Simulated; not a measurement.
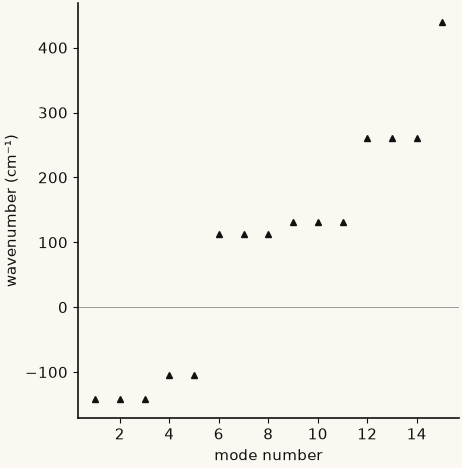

Computed with an electronic-structure code: harmonic phonon frequencies at the zone centre with atoms at rest in the given cell, without the long-range term of polar modes, the three translations left out, imaginary frequencies are negative; plane waves with PAW datasets, Γ-centred k mesh. Level: PBEsol, collinear spin. The state reached is ferromagnetic.

- wave cutoff: 420 eV
- k mesh: 10×10×10
- occupations: Gaussian
- smearing width: 0.2 eV
- volume relative to the relaxed cell: 1.02
- phonon method: linear response

Starting cell:
```
Ti Co
1.0
     0.00000    3.51400    3.51400
     3.51400    0.00000    3.51400
     3.51400    3.51400    0.00000
Ti Co
4 2
Direct
  0.12500 0.12500 0.12500
  0.62500 0.12500 0.12500
  0.12500 0.12500 0.62500
  0.12500 0.62500 0.12500
  0.50000 0.50000 0.50000
  0.75000 0.75000 0.75000
```

Caption: Zone-centre optical phonon frequencies (the three acoustic modes are left out) for Ti₂Co, space group Fd-3m (No. 227). Imaginary frequencies are drawn as negative.

Five modes are imaginary, the softest at 141.8i cm⁻¹, so the structure is dynamically unstable. The highest mode lies at 439.4 cm⁻¹. The optical modes lie at 141.8i (×3), 103.9i (×2), 112.9 (×3), 130.9 (×3), 260.6 (×3), 439.4 cm⁻¹.

Note: metal sensitive to the k mesh.

Run time: the PBEsol phonon run behind this took 13 min (wall time) on 2 threads of Intel Xeon Platinum 8488C (Sapphire Rapids), with a peak memory of 4.5 GiB. The command was `dft run input.yaml --threads 2 --pin off --max-ram 6144MiB --backend cpu --events-out ev --progress --plain --runs-dir out`. The host was shared with other jobs. The program was a development build.
